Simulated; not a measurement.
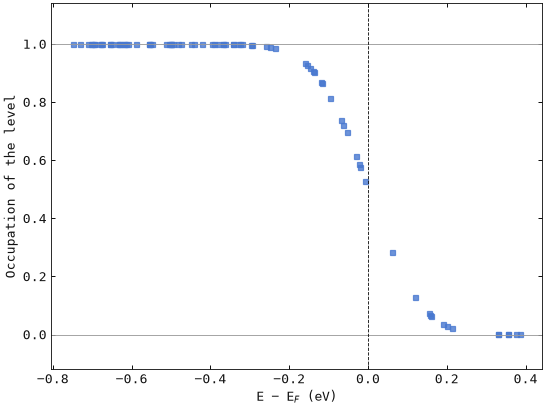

Occupations of the one-electron levels of the k mesh against their energy, from a run on B₁₃C₂, space group R-3m, 15 atoms in the cell, with the program.

Which smearing scheme was used (Fermi-Dirac, Gaussian, Methfessel-Paxton or cold), and about what width?

Gaussian smearing with a width of 0.15 eV. The occupations stay between 0 and 1 and die off fast, as an error function; the slope at the Fermi level is 1/(√π × width).

Cost: the run behind this (15 atoms in its input) needed 11 s on one thread of Arm Neoverse V2. The host was shared, so the time is rough. The program was a development build.
